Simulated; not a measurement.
# FePt$_{3}$ (interface cell): what the fields show

Input file:

```
crystal:
  lattice:
    - [3.9120742715, 0.0, 0.0]
    - [0.0, 3.9120742715, 0.0]
    - [0.0, 0.0, 15.6051911277]
  atoms:
    - { symbol: Fe, position: [0.0, 0.0, -0.0030730789], spin: 3.46 }
    - { symbol: Pt, position: [0.0, 0.5, 0.1217151387], spin: 0.39 }
    - { symbol: Pt, position: [0.5, 0.0, 0.1235413146], spin: 0.37 }
    - { symbol: Pt, position: [0.5, 0.5, -0.002819012], spin: 0.39 }
    - { symbol: Fe, position: [0.0, 0.0, 0.2496041214], spin: 3.64 }
    - { symbol: Pt, position: [0.0, 0.5, 0.3718628964], spin: 0.37 }
    - { symbol: Pt, position: [0.5, 0.0, 0.3692802978], spin: 0.31 }
    - { symbol: Pt, position: [0.5, 0.5, 0.2468753868], spin: 0.4 }
    - { symbol: Pt, position: [0.0, 0.0, 0.5057197022], spin: 0.31 }
    - { symbol: Pt, position: [0.0, 0.5, 0.6281246132], spin: 0.4 }
    - { symbol: Fe, position: [0.5, 0.0, 0.6253958786], spin: 3.64 }
    - { symbol: Pt, position: [0.5, 0.5, 0.5031371036], spin: 0.37 }
    - { symbol: Pt, position: [0.0, 0.0, 0.7514586854], spin: 0.37 }
    - { symbol: Pt, position: [0.0, 0.5, 0.877819012], spin: 0.39 }
    - { symbol: Fe, position: [0.5, 0.0, 0.8780730789], spin: 3.46 }
    - { symbol: Pt, position: [0.5, 0.5, 0.7532848613], spin: 0.39 }
basis:
  ecutwfc: 420
kpoints:
  mp_grid: { grid: [16, 16, 6] }
hamiltonian:
  xc: pbe
scf:
  occupations: { method: gaussian, width: 0.1 }
  lower_state_search: "off"
output:
  forces: true
  stress: true
  eigenvalues: true
  populations: true
  write_density: true
  write_potential: true
  elf: true
  volumetric_format: npy
magnetization:
  spin_polarized: true
```

Run with:

```sh
dft run input.yaml --threads 4 --pin off --max-ram 11264MiB --backend cpu --events-out ev --progress --plain --runs-dir out
```

Spin-polarised.

All numbers below come from an electronic-structure code, DFT PBE, scalar-relativistic, plane waves, PAW.

Core electrons are frozen (PAW), and the valence fields are smoothed inside the atomic spheres.

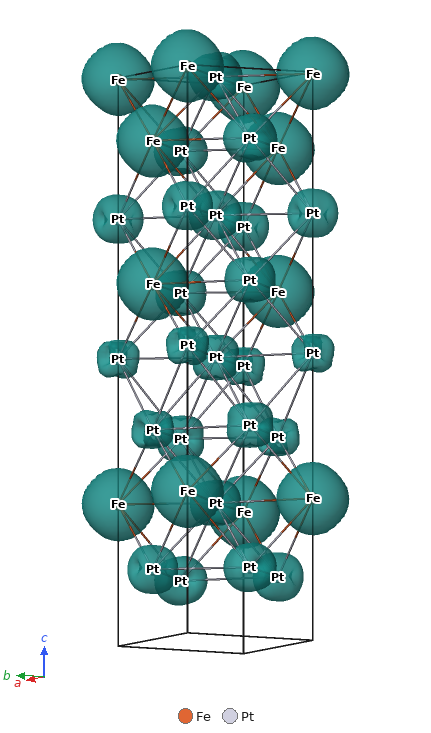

Figure 1. Isosurface of the spin density at +0.1 e/Å³ (teal), seen at an oblique angle. Sticks mark near contacts.

**Where is the spin, and how is it ordered?**

The largest spin moments sit on Fe: +3.3 μB (×2) and +3.1 μB (×2) in one cell of 16 atoms, with smaller moments on Pt (up to +0.36 μB): parallel moments (a ferromagnetic arrangement) in this solution. The cell of the calculation (16 atoms) carries 16.7 μB of net spin moment.

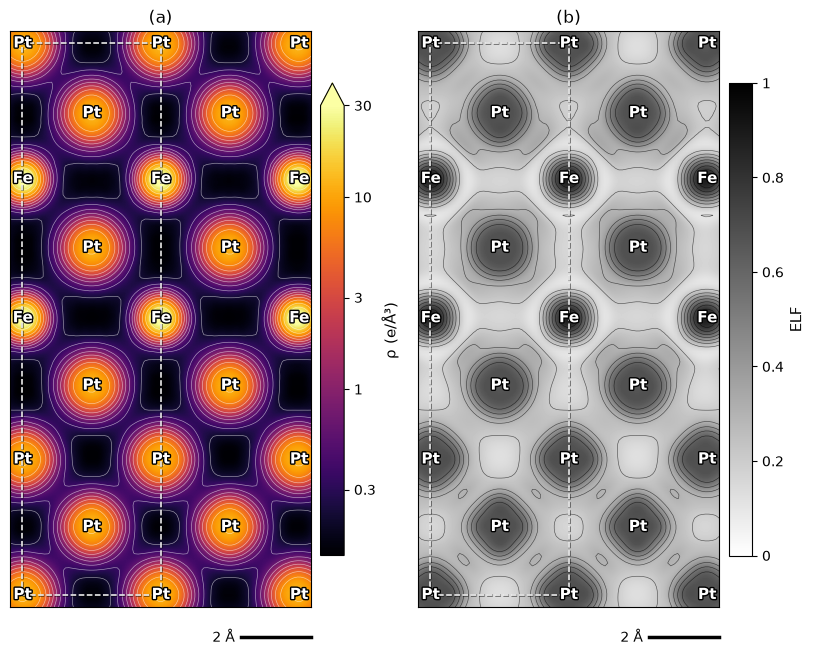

Figure 2. (a) valence electron density; (b) electron localisation function on the (100) plane of the calculation cell.

**Read the bonding off the picture.**

The plane passes through Pt and Fe nuclei. Fe–Pt (2.70 Å): ρ at the midpoint is about 0.35 e/Å³; the ELF is about 0.35 at the midpoint. Pt–Pt (2.74 Å): ρ at the midpoint is about 0.4 e/Å³; the ELF is about 0.30 at the midpoint (no localised pair shows between them). Fe–Pt (2.73 Å): ρ at the midpoint is about 0.33 e/Å³; the ELF is about 0.30 at the midpoint. Pt–Pt (2.86 Å): ρ at the midpoint is about 0.32 e/Å³; the ELF is about 0.25 at the midpoint: no localised pair shows between them. Between the atoms the lowest density in this plane is 0.14 e/Å³. The features right at Pt and Fe lie inside the PAW spheres, where the map follows smoothed inner orbitals and isn't to be read closely.

**Metal or insulator at this level of theory?**

It is gapless in this calculation (a metal or semimetal).

Time and hardware: the PBE single point behind this (16 atoms in its input) took 6.6 min of wall time on 4 threads of AMD EPYC 9R45 (Zen 5), with a peak memory of 11 GiB. The host was shared, and the program was a development build.
